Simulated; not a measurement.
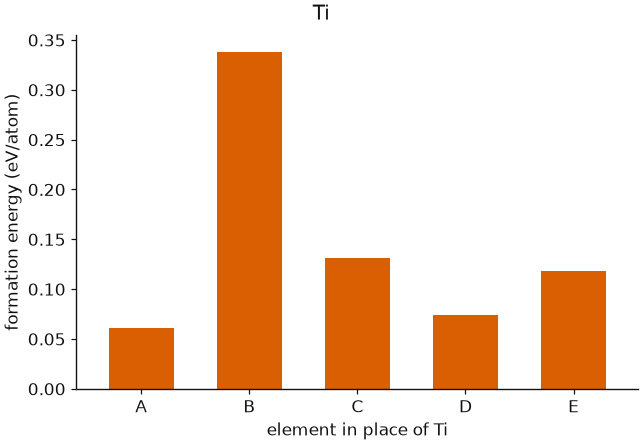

Plotted: formation energies of the crystals made by putting other elements on the sites of Ti for Ti, space group P6/mmm (No. 191). The labels are replaced by letters. In alphabetical order the cases are: Ir; Mn; Sc; Sn; V.

Cell as given: a = 4.580 Å, b = 4.580 Å, c = 2.832 Å, α = 90.00°, β = 90.00°, γ = 120.00°; 3 atoms.

How it was computed, with an electronic-structure code: elements put in turn on all sites of one element of the given relaxed cell, each crystal relaxed again keeping its symmetry; energy over elements is per atom, over the elements' standard states; plane waves with PAW datasets, Γ-centred k mesh; energies extrapolated to zero smearing. Level: PBE, no spin polarisation.

- wave cutoff: 420 eV

**Which letter stands for which element in place of Ti?**

A: Sc (0.0608 eV/atom); B: Ir (0.3379 eV/atom); C: V (0.1315 eV/atom); D: Sn (0.0745 eV/atom); E: Mn (0.1179 eV/atom).

Note: no spin polarisation, a magnetic state may lie lower.

Time and hardware: 6 timed runs behind this (PBE cell relaxation; inputs of 3 atoms) took 5.8 to 65 s of wall time each (median 34 s), on 1 to 4 threads of Intel Xeon 6975P-C (Granite Rapids) or Intel Xeon Platinum 8375C (Ice Lake). The hosts were shared with other jobs. The program was a development build.
